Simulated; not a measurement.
Input file:

```
crystal:
  lattice:
    - [3.1147089379, 0.0, 0.0]
    - [-1.5573544689, 2.6974170656, 0.0]
    - [0.0, 0.0, 11.4232105727]
  atoms:
    - { symbol: W, position: [0.3333333333, 0.6666666667, 0.7499781562] }
    - { symbol: W, position: [0.6666666667, 0.3333333333, 0.2500218438] }
    - { symbol: S, position: [0.3333333333, 0.6666666667, 0.1141842564] }
    - { symbol: S, position: [0.6666666667, 0.3333333333, 0.6141404496] }
    - { symbol: S, position: [0.3333333333, 0.6666666667, 0.3858595504] }
    - { symbol: S, position: [0.6666666667, 0.3333333333, 0.8858157436] }
basis:
  ecutwfc: 420
kpoints:
  mp_grid: { grid: [12, 12, 4] }
hamiltonian:
  xc: pbesol
  dispersion: d3bj
scf:
  occupations: { method: gaussian, width: 0.02 }
output:
  forces: true
  stress: true
  eigenvalues: true
  write_density: true
  write_potential: true
  elf: true
  volumetric_format: npy
relax:
  adjacent_minimum: "off"
  f_tol: 0.008
  max_steps: 40
```

Launched as:

```sh
dft run input.yaml --threads 1 --pin off --max-ram 2560MiB --backend cpu --events-out ev --progress --plain --runs-dir out
```

Below, planes, directions and counts refer to the conventional cell (a = 3.11 Å, b = 3.11 Å, c = 11.42 Å, α = 90.00°, β = 90.00°, γ = 120.00°).

The fields are those of the run's last geometry, not of the input's.

Space group P6₃/mmc; a structure from a database of computed crystals, not necessarily the ambient phase; changed on purpose from its base cell (strain along c alone, the other axes held, atoms relaxed: -3.0 %).

Computed with DFT PBEsol+D3(BJ), scalar-relativistic, plane waves, PAW.

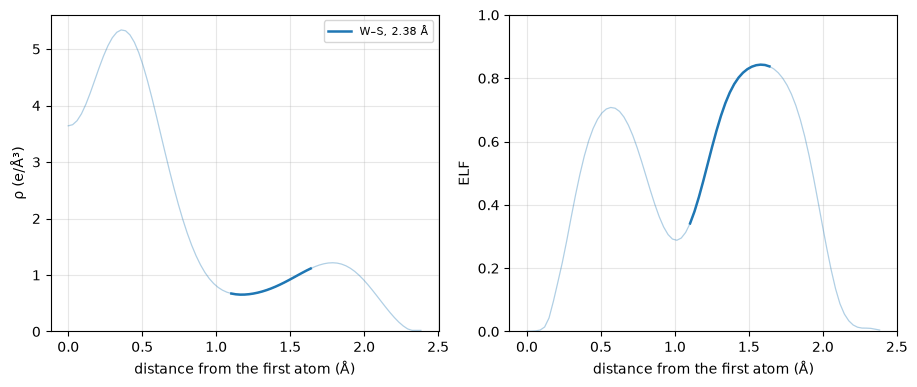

WS$_{2}$. Valence pseudo-density and electron localisation function along straight lines between neighbouring atoms. Thin, pale parts lie inside the atomic spheres.

Core electrons are frozen (PAW), and the valence fields are smoothed inside the atomic spheres.

What can be read from the curves?

W–S (2.38 Å): ρ is about 0.65 e/Å³ halfway; the ELF peaks at about 0.85 in the valence shell of S, 0.8 Å from its nucleus, and is about 0.50 at the midpoint.

Timing: the PBEsol+D3(BJ) relaxation behind this (6 atoms in its input) took 45 s of wall time on one thread of Arm Neoverse V1, with a peak memory of 0.46 GiB. The host was shared with other jobs. The program was a development build.
